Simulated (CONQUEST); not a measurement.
## Energy of YSi along an even scaling of the cell

System: YSi (Cmcm, 8 atoms in the cell).
Method: Kohn-Sham DFT of a periodic cell, PBE, PseudoDojo NC PBE, no spin polarisation (CONQUEST 1.3).

The 7 runs differ only in the geometry, by an even scaling of the cell at fixed fractional positions. The structure derives from a Materials Project entry.

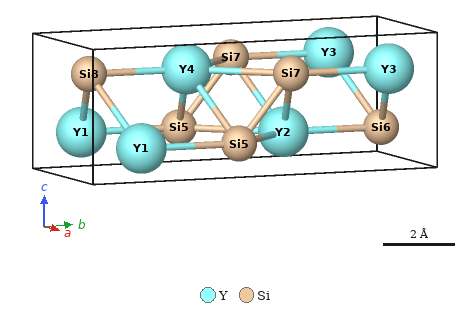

Figure 1. The structure of run 4 (ball-and-stick view of the cell of the calculation, set on other vectors, seen slightly off an axis; atoms are numbered from 1 in the order of the input).

**Input of run 4**
```
IO.Title YSi
IO.Coordinates coords.dat
IO.FractionalAtomicCoords T
IO.Iprint 2
IO.Iprint_init 1
General.NumberOfSpecies 2
General.PseudopotentialType hamann
AtomMove.TypeOfRun static
AtomMove.FullStress T
Grid.PointsAlongX 36
Grid.PointsAlongY 40
Grid.PointsAlongZ 100
DM.SolutionMethod diagon
Diag.MPMesh T
Diag.GammaCentred T
Diag.MPMeshX 7
Diag.MPMeshY 6
Diag.MPMeshZ 3
Diag.kT 0.00183747
minE.SCTolerance 1e-6
SC.MaxIters 100
IO.AtomChargeOutput T
%block ChemicalSpeciesLabel
1 88.910 Y
2 28.090 Si
%endblock
```

Command:
```bash
OMP_NUM_THREADS=1 Conquest
```

Lattice vectors (Å) and fractional positions of run 4:
```
   3.833655    0.000000    0.000000
   0.000000    4.286598    0.000000
   0.000000    0.000000   10.567548
Y   0.250000  0.000000  0.140628
Y   0.250000  0.500000  0.640628
Y   0.750000  0.000000  0.859372
Y   0.750000  0.500000  0.359372
Si  0.250000  0.000000  0.424476
Si  0.250000  0.500000  0.924476
Si  0.750000  0.000000  0.575524
Si  0.750000  0.500000  0.075524
```

Run 5 has the same physical settings and fractional positions; its lattice vectors (Å) are:
```
   3.859044    0.000000    0.000000
   0.000000    4.314987    0.000000
   0.000000    0.000000   10.637533
```

**Results, with one run withheld**

```tsv
run	volume per atom (Å³)	free energy per atom, from the lowest run given (meV)	pressure (GPa)
1	20.405	29.66	6.96
2	20.839	13.91	4.72
3	21.273	4.13	2.54
4	21.708	0.00	0.56
5	22.142	?	?
6	22.576	5.55	−2.61
7	23.010	14.70	−4.14
```

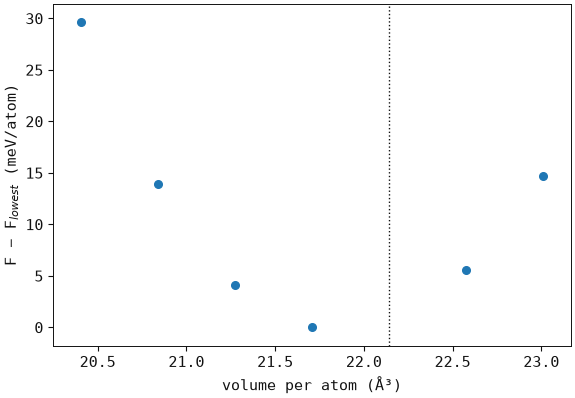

Figure 2. Free energy per atom of the runs given; the dotted line marks run 5.

What should run 5 give?

A cubic polynomial in V^(−2/3) (the Birch–Murnaghan form), fitted to the 6 runs given, misses them by at most 0.09 meV per atom. With x = V^(−2/3) − 0.12892 Å⁻², it reads F = 0.47176 + 1696.8 x + 8.2589e+05 x² + 4.713e+05 x³ (meV per atom). At run 5 it gives 0.55 meV per atom, and the run itself gives 0.61. The slope of the fit gives a pressure −dF/dV of −1.08 GPa there, and the run prints −1.02 GPa. The two needn't agree exactly: the fit is approximate, and the printed stress carries an error of its own. The fit has its minimum at 21.864 Å³ per atom, where V d²F/dV² gives 87.8 GPa. Cell shape and fractional positions are held, so this is the stiffness under even scaling; the relaxed bulk modulus wasn't computed.

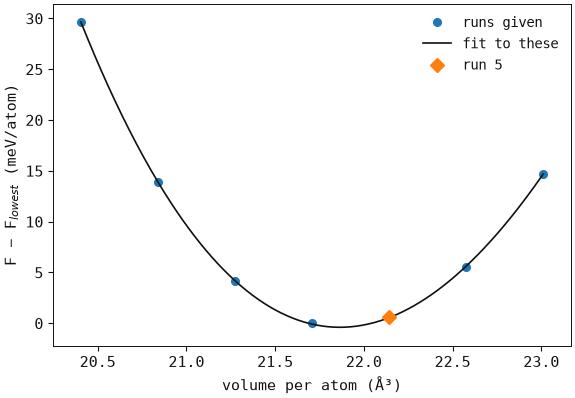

Figure 3. The fit and the withheld run.

**Some lines of the output (run 5)**
```
[...]
          DFT Total Energy                 :      -180.309601211592678 Ha
          Free Energy (E-TS)               :      -180.316025090091728 Ha
          DFT Total Energy                 :      -180.312290211016261 Ha
          Free Energy (E-TS)               :      -180.315517488727863 Ha
          DFT Total Energy                 :      -180.313417075541196 Ha
          Free Energy (E-TS)               :      -180.315420988285922 Ha
          DFT Total Energy                 :      -180.313634061433874 Ha
          Free Energy (E-TS)               :      -180.315417995709907 Ha
          DFT Total Energy                 :      -180.313639147235591 Ha
          Free Energy (E-TS)               :      -180.315417497980746 Ha
          DFT Total Energy                 :      -180.313638722867836 Ha
      | Free Energy as E-TS      =      -180.315417497980746 Ha
      |* DFT total energy        =      -180.313638722867836 Ha
    force: Average pressure:     -1.01581446 GPa
```

Notes: With a small basis of atomic orbitals these values can differ much from converged plane-wave results.

Timing: 7 timed runs behind this (PBE equation of state) needed 3 to 3.3 min of wall time each (median 3.2 min), on one thread of Intel Xeon Platinum 8259CL (Skylake/Cascade Lake). The hosts were shared, so the times are rough.
